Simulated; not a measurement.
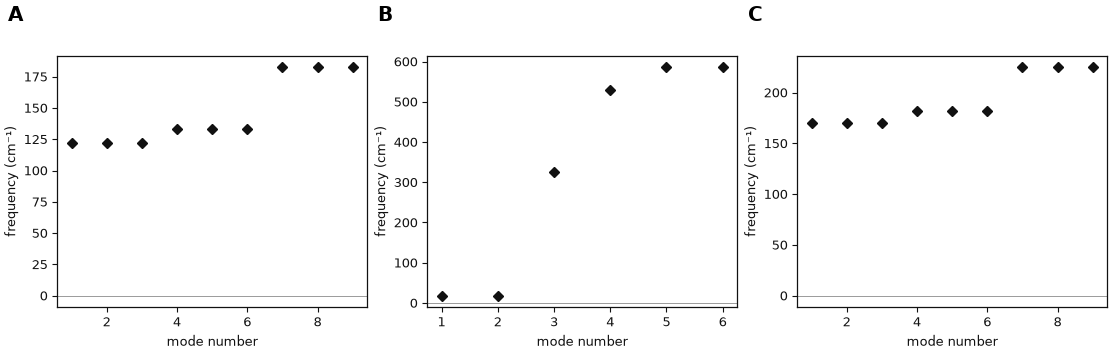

Each panel shows the zone-centre optical phonon frequencies (the three acoustic modes are left out) for one of these solids: AgB₂, P6/mmm (No. 191), 10.1 Å³/atom; TiRh₃, Pm-3m (No. 221), 13.7 Å³/atom; YPd₃, Pm-3m (No. 221), 17.0 Å³/atom.

How it was computed, with an electronic-structure code: harmonic phonon frequencies at the zone centre with atoms at rest in the given cell, without the long-range term of polar modes, the three translations left out, imaginary frequencies are negative; plane waves with PAW datasets, Γ-centred k mesh. Level: PBEsol, no spin polarisation.

Question: Which panel belongs to which solid?

Answer: A is YPd₃ (modes from 122.2 to 182.6 cm⁻¹); B is AgB₂ (modes from 18.2 to 586.0 cm⁻¹); C is TiRh₃ (modes from 170.2 to 225.0 cm⁻¹).

For AgB₂, limits of the calculation: metal sensitive to the k mesh.

For TiRh₃, limits of the calculation: metal sensitive to the k mesh.

For YPd₃, limits of the calculation: metal sensitive to the k mesh.

Run times: 3 timed runs behind this (PBEsol phonon) needed 2.4 to 4.6 min of wall time each, on one thread of Arm Neoverse V1 or Arm Neoverse V2. The hosts were shared, so the times are rough. The program was a development build.
